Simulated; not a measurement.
ZrO2: space group P4_2/nmc (No. 137), a = 3.500 Å, b = 3.500 Å, c = 4.977 Å, α = 90.00°, β = 90.00°, γ = 90.00°. Source: the geometry relaxed at fixed volume with DFT PBE, scalar-relativistic, plane waves, PAW. Forms under 0.4 % of the area are left out.

Q: Which faces does the BFDH rule predict for this crystal?

A: The forms computed, by share of the surface:

| form | faces | d (Å) | share of area (%) |
| --- | --- | --- | --- |
| {101} | 8 | 2.863 | 77.6 |
| {110} | 4 | 2.475 | 14.7 |
| {002} | 2 | 2.488 | 7.7 |

The crystal is roughly equant (blocky). Widths along a, b and c stand as 1.00 : 1.00 : 0.94.

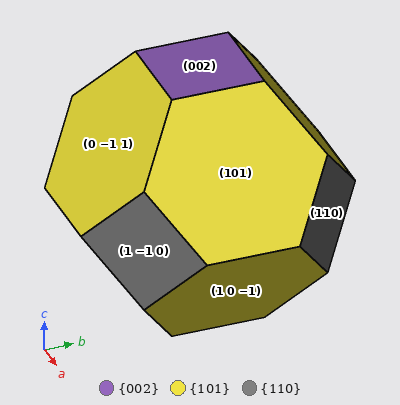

The computed shape, faces indexed. The rule is geometric and ignores bonding and growth conditions.

Cost: a run of the PBE fixed-volume relaxation behind this (6 atoms in its input) took 22 s (wall time) on one thread of Arm Neoverse V2. The host was shared, and the program was a development build.
